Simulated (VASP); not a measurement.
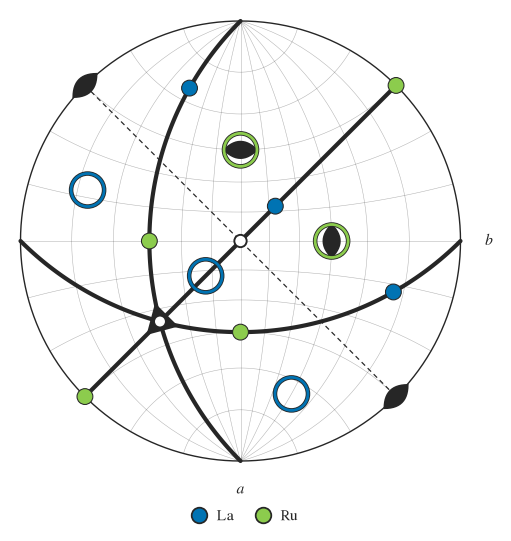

Directions from one ruthenium atom at (3/8, 5/8, 3/8) to its bonded neighbours, in stereographic projection down c (filled: above the plane of the page or in it, open: below). Crystal: LaRu2, the end point of a relaxation with VASP, VASP Kohn-Sham DFT of a periodic cell, PBE, VASP PAW PBE potentials, recommended. Geometry calculated from the standardised cell; symmetry tolerance 0.002 Å.

Neighbours are counted up to 3.58 Å for La, 3.05 Å for Ru. The symmetry elements of the site are drawn in: heavy lines are mirror planes (a heavy rim: a mirror in the plane of the page); lens, triangle, square and hexagon are 2-, 3-, 4- and 6-fold axes, a lens in an open square is −4, a triangle in an open hexagon −6; thin dashed diameters join the ends of axes that lie in the page; a small open circle marks inversion.

```
CELL_PARAMETERS angstrom
7.71175 0.00000 0.00000
0.00000 7.71175 0.00000
0.00000 0.00000 7.71175
ATOMIC_POSITIONS crystal
La 0.25000 0.25000 0.25000
La 0.50000 0.00000 0.50000
Ru 0.37500 0.62500 0.37500
Ru 0.37500 0.87500 0.12500
Ru 0.12500 0.87500 0.37500
Ru 0.12500 0.62500 0.12500
La 0.25000 0.75000 0.75000
La 0.50000 0.50000 0.00000
Ru 0.37500 0.12500 0.87500
Ru 0.37500 0.37500 0.62500
Ru 0.12500 0.37500 0.87500
Ru 0.12500 0.12500 0.62500
La 0.75000 0.25000 0.75000
La 0.00000 0.00000 0.00000
Ru 0.87500 0.62500 0.87500
Ru 0.87500 0.87500 0.62500
Ru 0.62500 0.87500 0.87500
Ru 0.62500 0.62500 0.62500
La 0.75000 0.75000 0.25000
La 0.00000 0.50000 0.50000
Ru 0.87500 0.12500 0.37500
Ru 0.87500 0.37500 0.12500
Ru 0.62500 0.37500 0.37500
Ru 0.62500 0.12500 0.12500
```

How many neighbours are there, and at what angles?

12: 6 Ru at 2.73 Å, 6 La at 3.20 Å. Angles between bonds: 60° (6×), 63° (6×), 65° (18×), 115° (18×), 117° (6×), 120° (6×), 180° (6×).

What is the site's symmetry in the crystal?

Point group -3m (D3d), order 12: one threefold axis, three twofold axes, three mirror planes, an inversion centre. In No. 227, Fd-3m, origin choice 1 this is Wyckoff position 16d.

Cost: the PBE cell relaxation behind this (6 atoms in its input) needed 24 min of wall time on one MPI rank of Intel Xeon Platinum 8175M (Skylake/Cascade Lake). Command: `mpirun -np 1 vasp_std > vasp.out`. The host was shared with other jobs, which can slow a run.
